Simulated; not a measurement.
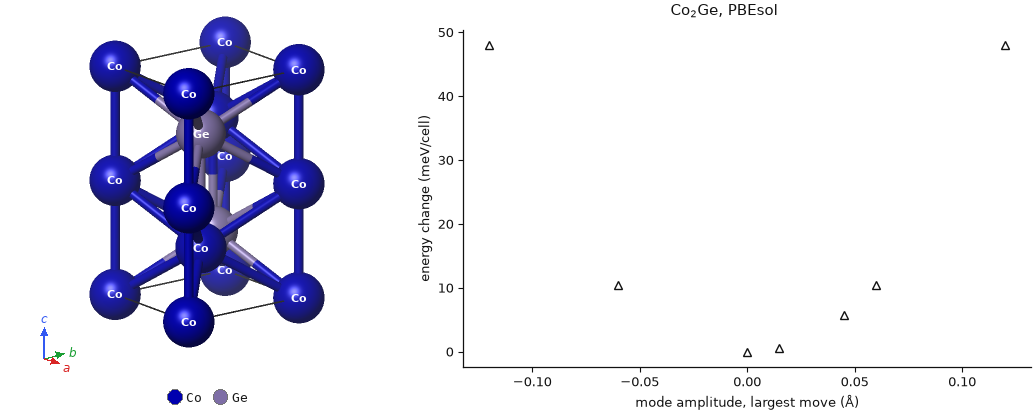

The plot gives the computed energy change against mode amplitude for Co₂Ge, space group P6_3/mmc (No. 194). The cell is drawn beside the plot.

The given structure:
```
CELL_PARAMETERS angstrom
3.94742 0.00000 0.00000
-1.97371 3.41856 0.00000
0.00000 0.00000 4.93151
ATOMIC_POSITIONS crystal
Co 0.66667 0.33333 0.25000
Co 0.00000 0.00000 0.50000
Co 0.00000 0.00000 0.00000
Co 0.33333 0.66667 0.75000
Ge 0.33333 0.66667 0.25000
Ge 0.66667 0.33333 0.75000
```

Displacement pattern for amplitude 1 (x, y, z for each atom, in the order of the cell):
| atom | x | y | z |
| --- | --- | --- | --- |
| Co1 | 0.00 | 0.00 | −1.00 |
| Co2 | 0.00 | 0.00 | 0.00 |
| Co3 | 0.00 | 0.00 | 0.00 |
| Co4 | 0.00 | 0.00 | 1.00 |
| Ge5 | 0.00 | 0.00 | 1.00 |
| Ge6 | 0.00 | 0.00 | −1.00 |

Method: a normal mode of the cell frozen into a crystal at growing amplitude, by plane-wave density functional theory with PAW datasets, free energies less that of the undisturbed cell; scalar-relativistic. Level: PBEsol, no spin polarisation.

```csv
setting,value
wave cutoff,420 eV
k mesh,12×12×10
occupations,Gaussian
smearing width,0.15 eV
k shift,"(0, 0, 0) (mesh steps)"
start,relaxed
```

The points at mode amplitude −0.09, −0.03, 0.06 and 0.12 follow from computed ones by symmetry.

The points at mode amplitude −0.090 Å, −0.030 Å, 0.030 Å, 0.075 Å, 0.090 Å and 0.105 Å are left out of the plot. What values does the calculation give there?

```tsv
mode amplitude, largest move (Å)	energy change (meV/cell)
-0.090	25.2
-0.030	2.5
0.030	2.5
0.075	16.9
0.090	25.2
0.105	35.5
```

Keep in mind: no spin polarisation, a magnetic state may lie lower.

Timing: 9 of the runs behind this (PBEsol single point; inputs of 6 atoms) took 11 to 26 s of wall time each (median 19 s), on 1 to 2 threads of Arm Neoverse V2 or Intel Xeon 6975P-C (Granite Rapids). Launch command of the longest: `dft run input.yaml --threads 2 --pin off --max-ram 5120MiB --backend cpu --events-out ev --progress --plain --runs-dir out`. The hosts were shared, so the times are rough. The program was a development build.
